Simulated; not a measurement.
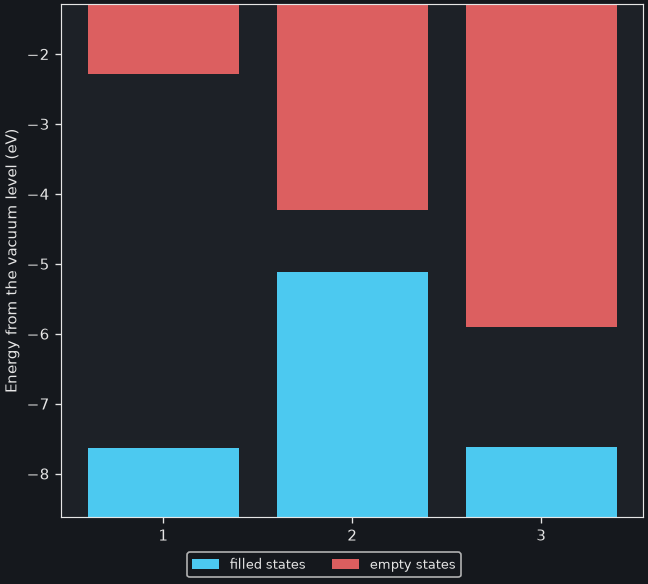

Band edges of slabs and sheets against the vacuum level (both faces alike; atoms relaxed; no spin-orbit coupling; edges read on the k mesh, good to about 0.1 eV). Level of theory: DFT PBE+D3(BJ), scalar-relativistic, plane waves, PAW, no spin polarisation.

### Which column is which? The systems: BP (slab), 2 atoms in the cell, honeycomb type; a (001) slab cut from WCl6 (R-3), ended by Cl planes, 14 atoms in the cell; a (011) slab cut from MgCl2 (P-3m1), ended by Cl planes, 12 atoms in the cell.

1 is MgCl2(011) (ionisation potential 7.63 eV, electron affinity 2.28 eV); 2 is BP sheet (ionisation potential 5.11 eV, electron affinity 4.22 eV); 3 is WCl6(001) (ionisation potential 7.62 eV, electron affinity 5.91 eV).

### If MgCl2(011) and BP sheet were joined without any interface dipole, what line-up would they form?

By the vacuum levels alone it would be type I (straddling): both edges of BP sheet lie inside the gap of MgCl2(011), so electrons and holes both collect in BP sheet.

Semilocal functionals usually give gaps that are too small.

Wall time of the runs: PBE+D3(BJ) cell relaxation (2 atoms), 6.7 s on one thread of AMD EPYC 9R45 (Zen 5); PBE+D3(BJ) relaxation (2 runs, 12 to 14 atoms), 2.9 to 4.4 min each on one thread (processor not recorded). The times give a sense of scale, and aren't a controlled comparison. Some hosts were shared, and the program was a development build.
